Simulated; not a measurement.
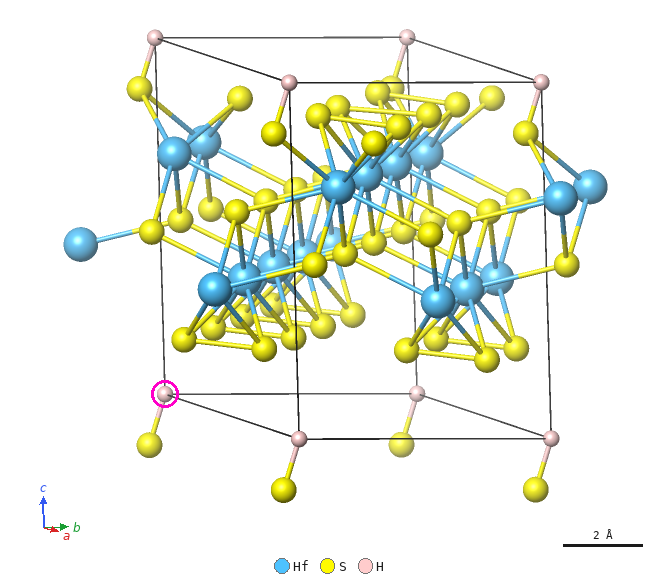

Ball-and-stick representation of a periodic structure, projected slightly off an axis. One simulation cell is framed, with atoms on its boundary repeated. The first bonded neighbours in the surrounding cells are also shown.

The lattice constants are a = 8.74 Å, b = 8.74 Å, c = 9.08 Å, α = 94.08°, β = 94.08°, γ = 109.55°.

Sticks mark H–S up to 1.66 Å, Hf–S up to 3.25 Å, S–S up to 2.44 Å (cut-off distances).

The composition is Hf8HS24.

What is Hf bonded to?

Answer. Each Hf has eight S at about 2.6 to 2.7 Å. Some metal-metal contacts may not be counted.

Identify the circled atom and its coordination.

Answer. It is the only hydrogen atom in the cell, bonded to one S at about 1.4 Å.

How far does the bonding extend?

Answer. The contacts within bonding distance build Hf8HS24 layers parallel to (001).

Provenance: a structure listed in the Materials Project, repeated into a supercell with a point defect put in. The atoms were relaxed in a fixed cell with DFT PBEsol, scalar-relativistic, plane waves, PAW.

The PBEsol relaxation behind this (33 atoms in its input) took 15 min (wall time) on 4 threads of Arm Neoverse V2, with a peak memory of 3 GiB. Command: `dft run input.yaml --threads 4 --pin off --max-ram 10240MiB --backend cpu --events-out ev --progress --plain --runs-dir out`. The host was shared, and the program was a development build.
